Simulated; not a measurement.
**Run report: NiGe, single-point calculation (part 2 of 2)**

Continued. System: NiGe (slab, 16 atoms in the cell). Method: DFT PBEsol, scalar-relativistic, plane waves, PAW, no spin polarisation; cutoff 420 eV, 10×7×1 k-mesh, Gaussian smearing of 0.1 eV. The structure derives from an entry of the Crystallography Open Database. It belongs to a series of runs on one base structure; here: boundary: isolated.

Geometry of the input (Å; fractional positions):
```
3.4400  0.0000  0.0000
0.0000  5.3108  0.0000
0.0000  0.0000  25.9019
Ni 0.2500  0.9930  0.2896
Ni 0.2500  0.4930  0.3166
Ge 0.7500  0.1884  0.3389
Ge 0.2500  0.8116  0.3781
Ni 0.7500  0.5070  0.4003
Ni 0.7500  0.0070  0.4274
Ge 0.2500  0.3116  0.4497
Ge 0.7500  0.6884  0.4889
Ni 0.2500  0.9930  0.5111
Ni 0.2500  0.4930  0.5382
Ge 0.7500  0.1884  0.5605
Ge 0.2500  0.8116  0.5997
Ni 0.7500  0.5070  0.6219
Ni 0.7500  0.0070  0.6490
Ge 0.2500  0.3116  0.6713
Ge 0.7500  0.6884  0.7104
```

Output, continued
```
  k-point 0: bands = ["-107.6757", "-107.6557", "-107.6251", "-107.6160", "-107.5990", "-107.5510", "-106.7654", "-106.6776", "-68.2834", "-68.2359", "-68.2193", "-68.2173", "-68.2145", "-68.2099", "-68.2025", "-68.1915", "-68.1882", "-68.1804", "-68.1589", "-68.1580", "-68.1544", "-68.1541", "-68.1448", "-68.1400", "-68.0985", "-68.0865", "-67.4673", "-67.3514", "-67.3281", "-67.2771", "-67.2125", "-67.1320", "-29.0369", "-29.0264", "-29.0203", "-29.0169", "-28.9958", "-28.9932", "-28.9858", "-28.9807",
      "-28.9772", "-28.9745", "-28.9745", "-28.9724", "-28.9671", "-28.9639", "-28.9586", "-28.9576", "-28.9541", "-28.9422", "-28.9360", "-28.9340", "-28.9335", "-28.9254", "-28.9223", "-28.9182", "-28.9144", "-28.9055", "-28.9052", "-28.9050", "-28.9025", "-28.8983", "-28.8960", "-28.8607", "-28.8392", "-28.8261", "-28.8161", "-28.8085", "-28.8019", "-28.7912", "-28.7804", "-28.7795", "-17.2848", "-16.5430", "-15.4463", "-14.3692", "-12.7629", "-12.7023", "-12.4712", "-11.7353",
      "-10.7204", "-10.3687", "-9.5686", "-9.3088", "-8.5576", "-8.1698", "-8.0724", "-7.9111", "-7.8919", "-7.8605", "-7.7561", "-7.6339", "-7.5511", "-7.4340", "-7.3704", "-7.1757", "-7.1451", "-7.0155", "-6.9807", "-6.9206", "-6.8751", "-6.7385", "-6.6511", "-6.6398", "-6.5360", "-6.5012", "-6.4178", "-6.3812", "-6.3411", "-6.2690", "-6.2581", "-6.1832", "-6.1238", "-6.0612", "-5.8995", "-5.8255", "-5.8090", "-5.7646", "-5.7281", "-5.6125",
      "-5.5644", "-5.5007", "-5.1759", "-5.1758", "-5.0299", "-4.8296", "-4.6927", "-4.6648", "-4.2865", "-3.5771", "-3.5588", "-2.9574", "-2.6405", "-2.2357", "-1.6240 (-1.6239°)", "-1.2473 (-1.2473°)", "-0.8366 (-0.8366°)", "-0.8263 (-0.8263°)", "-0.3796 (-0.3931°)", "-0.0636", "0.0741", "0.2294", "0.2681", "0.2775", "0.6153", "1.0156", "1.0440", "1.0884", "1.5029", "1.5598", "1.5674", "1.9545", "2.3166", "2.4827"]
  k-point 1: bands = ["-107.6757", "-107.6557", "-107.6251", "-107.6161", "-107.5990", "-107.5510", "-106.7654", "-106.6776", "-68.2834", "-68.2354", "-68.2182", "-68.2173", "-68.2145", "-68.2092", "-68.2026", "-68.1915", "-68.1884", "-68.1804", "-68.1597", "-68.1579", "-68.1546", "-68.1542", "-68.1454", "-68.1408", "-68.0985", "-68.0865", "-67.4671", "-67.3514", "-67.3281", "-67.2771", "-67.2125", "-67.1322", "-29.0365", "-29.0263", "-29.0201", "-29.0166", "-28.9959", "-28.9928", "-28.9854", "-28.9814",
      "-28.9775", "-28.9760", "-28.9748", "-28.9717", "-28.9672", "-28.9637", "-28.9589", "-28.9576", "-28.9540", "-28.9421", "-28.9364", "-28.9340", "-28.9334", "-28.9253", "-28.9227", "-28.9181", "-28.9145", "-28.9055", "-28.9054", "-28.9051", "-28.9017", "-28.8984", "-28.8958", "-28.8610", "-28.8392", "-28.8260", "-28.8161", "-28.8083", "-28.8021", "-28.7911", "-28.7804", "-28.7793", "-17.1812", "-16.4475", "-15.3822", "-14.4545", "-13.2037", "-12.9724", "-12.6566", "-11.9414",
      "-10.2230", "-10.0666", "-9.5684", "-9.1336", "-8.6100", "-8.3107", "-7.9880", "-7.9359", "-7.7802", "-7.7743", "-7.7180", "-7.6689", "-7.4786", "-7.4508", "-7.2973", "-7.1753", "-7.1367", "-7.0631", "-6.9817", "-6.9108", "-6.8362", "-6.7812", "-6.7035", "-6.6481", "-6.5513", "-6.4911", "-6.4831", "-6.3848", "-6.3646", "-6.2830", "-6.2721", "-6.1761", "-6.1072", "-6.0461", "-5.9432", "-5.8919", "-5.7692", "-5.7602", "-5.7310", "-5.6064",
      "-5.5135", "-5.4782", "-5.2123", "-5.1099", "-4.9813", "-4.8170", "-4.5808", "-4.4709", "-4.2668", "-3.5220", "-3.4105", "-2.6684", "-2.4396", "-2.1135 (-2.1135°)", "-1.8455 (-1.8455°)", "-1.0218 (-1.0218°)", "-0.8491 (-0.8491°)", "-0.7448 (-0.7449°)", "-0.3878 (-0.3914°)", "-0.1250 (-0.1502°?)", "0.0300", "0.1119", "0.2000", "0.3546", "0.5310", "0.5982", "0.9673", "0.9799", "1.0850", "1.1814", "1.7340", "1.8940", "2.0848", "2.2882"]
  k-point 2: bands = ["-107.6757", "-107.6557", "-107.6250", "-107.6162", "-107.5990", "-107.5511", "-106.7654", "-106.6776", "-68.2833", "-68.2341", "-68.2172", "-68.2153", "-68.2143", "-68.2077", "-68.2031", "-68.1915", "-68.1887", "-68.1804", "-68.1617", "-68.1574", "-68.1550", "-68.1542", "-68.1467", "-68.1426", "-68.0986", "-68.0865", "-67.4667", "-67.3515", "-67.3281", "-67.2772", "-67.2125", "-67.1325", "-29.0356", "-29.0261", "-29.0197", "-29.0159", "-28.9959", "-28.9918", "-28.9849", "-28.9831",
      "-28.9793", "-28.9779", "-28.9753", "-28.9706", "-28.9673", "-28.9635", "-28.9593", "-28.9575", "-28.9538", "-28.9416", "-28.9373", "-28.9345", "-28.9329", "-28.9247", "-28.9236", "-28.9176", "-28.9149", "-28.9056", "-28.9054", "-28.9052", "-28.9002", "-28.8986", "-28.8952", "-28.8616", "-28.8391", "-28.8257", "-28.8163", "-28.8079", "-28.8026", "-28.7907", "-28.7802", "-28.7788", "-16.8745", "-16.1726", "-15.2774", "-14.8662", "-13.6954", "-13.4985", "-12.9790", "-12.2939",
      "-10.1107", "-9.5369", "-9.0641", "-8.8580", "-8.6651", "-8.2566", "-7.9622", "-7.9179", "-7.7085", "-7.6786", "-7.6060", "-7.5714", "-7.5172", "-7.4208", "-7.3472", "-7.1580", "-7.1290", "-7.0056", "-6.9997", "-6.8974", "-6.8450", "-6.7975", "-6.7538", "-6.7159", "-6.5733", "-6.5688", "-6.4996", "-6.4356", "-6.3689", "-6.2762", "-6.2707", "-6.1688", "-6.0955", "-6.0521", "-6.0240", "-5.9503", "-5.8253", "-5.7791", "-5.6844", "-5.5758",
      "-5.4622", "-5.4563", "-5.2935", "-5.0763", "-4.7954", "-4.6462", "-4.2124", "-3.9747", "-3.8840", "-3.1470", "-2.9486", "-2.5596", "-2.2456", "-1.7881 (-1.7881°)", "-1.4212 (-1.4212°)", "-1.1887 (-1.1887°)", "-1.1411 (-1.1411°)", "-0.7966 (-0.7966°)", "-0.6134 (-0.6134°)", "-0.3555 (-0.3556°)", "-0.2784 (-0.2784°)", "-0.1792 (-0.1792°)", "-0.1570 (-0.1573°)", "0.0588 (0.0466°)", "0.3680", "0.4624", "0.5489", "0.6066", "1.0859", "1.2342", "1.7118", "1.7398", "1.9249", "2.1000"]
  k-point 23: bands = ["-107.6756", "-107.6556", "-107.6248", "-107.6162", "-107.5989", "-107.5510", "-106.7653", "-106.6775", "-68.2827", "-68.2329", "-68.2231", "-68.2140", "-68.2087", "-68.2062", "-68.2045", "-68.1938", "-68.1885", "-68.1803", "-68.1628", "-68.1610", "-68.1578", "-68.1566", "-68.1467", "-68.1439", "-68.0981", "-68.0886", "-67.4662", "-67.3514", "-67.3301", "-67.2793", "-67.2124", "-67.1326", "-29.0264", "-29.0218", "-29.0216", "-29.0144", "-28.9921", "-28.9904", "-28.9885", "-28.9834",
      "-28.9821", "-28.9739", "-28.9713", "-28.9660", "-28.9628", "-28.9520", "-28.9504", "-28.9482", "-28.9444", "-28.9438", "-28.9381", "-28.9369", "-28.9293", "-28.9219", "-28.9148", "-28.9137", "-28.9108", "-28.9057", "-28.9018", "-28.8983", "-28.8964", "-28.8898", "-28.8855", "-28.8824", "-28.8453", "-28.8238", "-28.8176", "-28.8018", "-28.8018", "-28.7877", "-28.7836", "-28.7698", "-13.7518", "-13.7439", "-13.5128", "-13.4013", "-13.3111", "-13.1769", "-12.8468", "-12.3888",
      "-10.3335", "-10.3022", "-10.0298", "-9.9633", "-9.5923", "-9.5857", "-9.3014", "-8.5643", "-7.8240", "-7.7905", "-7.7232", "-7.6045", "-7.5993", "-7.5310", "-7.4617", "-7.4360", "-7.3971", "-7.3063", "-7.0795", "-7.0652", "-6.8792", "-6.8589", "-6.8035", "-6.7451", "-6.6575", "-6.6451", "-6.5403", "-6.4226", "-6.3341", "-6.2233", "-6.1905", "-6.1808", "-6.1338", "-6.1302", "-6.0857", "-6.0601", "-5.9399", "-5.8884", "-5.8755", "-5.8272",
      "-5.8051", "-5.7907", "-5.7294", "-5.5042", "-5.3157", "-5.1519", "-5.0912", "-4.8963", "-4.6030", "-4.4539", "-4.1204", "-3.8064", "-3.1196", "-3.0816", "-2.8049", "-2.5878", "-1.6329", "-1.3303", "-1.0718", "-0.9443", "-0.7389", "-0.6522", "-0.4560", "0.2469", "0.3464", "0.7162", "0.8330", "1.5235", "1.9902 (1.9902°)", "2.0071 (2.0071°)", "2.3975 (2.3975°)", "2.5551 (2.5551°)", "2.8382", "2.8715"]
  ° read free of the cell's end (the report's vacuum.weakly_bound_levels)
  °? not known for the slab's own: over its row's bound_up_to_ev there, or no deeper under its free states than its continued_xc_part_ev in size
```

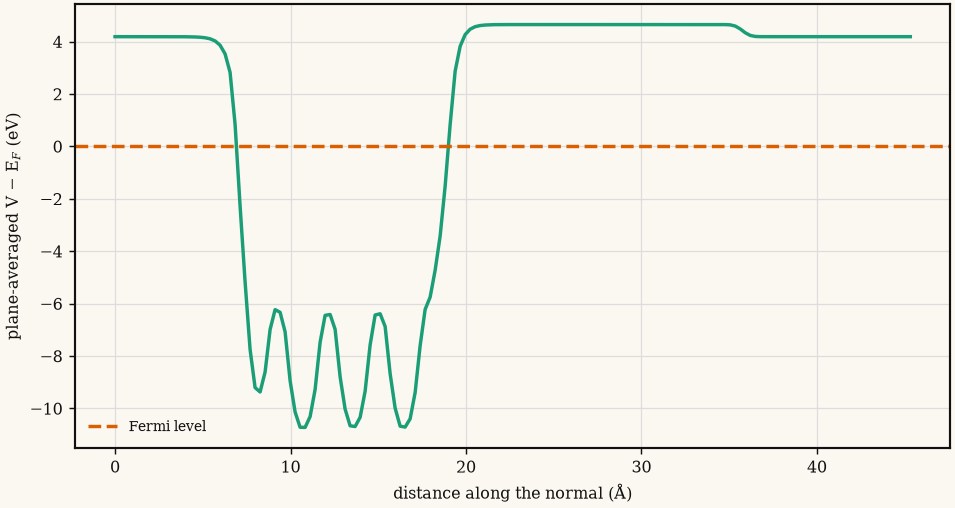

**Figure 1.** Plane average of the electrostatic potential energy of an electron across the cell, from the Fermi level. The vacuum level lies 4.65 eV above the Fermi level on the upper side and 4.19 eV on the lower.

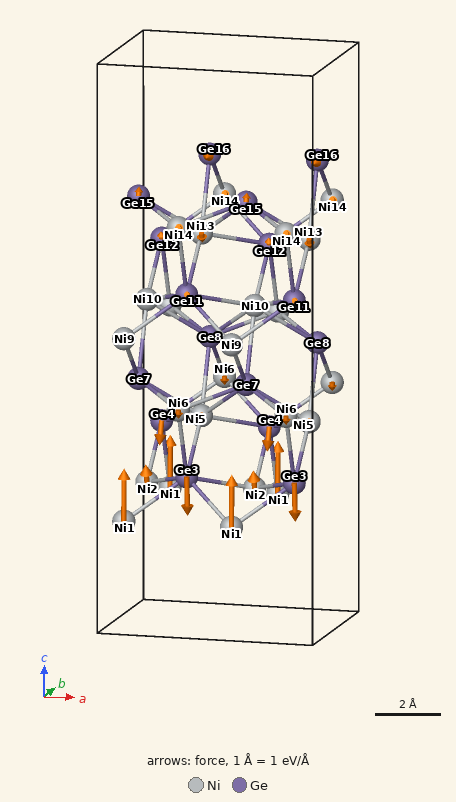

**Figure 2.** Forces on the atoms as orange arrows (ball-and-stick view of the 2 × 1 repeat of the cell, with the vacuum cut short, seen slightly off an axis; atoms are numbered from 1 in the order of the input); the smallest are left out. The largest act on Ni1 (1.65 eV/Å); Ge3 (1.25 eV/Å); Ge4 (0.78 eV/Å); Ni2 (0.60 eV/Å). The geometry is not a stationary point of this energy.

Key numbers

- outcome: converged
- electrons treated: 256
- free energy: −80468.4609 eV
- work function, top face: 4.65 eV
- work function, bottom face: 4.19 eV
- Fermi energy: −4.419 eV
- gap on the k-point mesh: none (metallic)
- work function (upper face): 4.65 eV
- largest force (length of the vector): 1.650 eV/Å
- wall time: 63 s (CPU time 4 min)
- peak memory: 3.8 GiB

Remarks

The run has no spin polarisation, so a magnetic state may lie lower.

Hardware used: 4 threads of Intel Xeon 6975P-C (Granite Rapids). The host was shared, and the program was a development build.
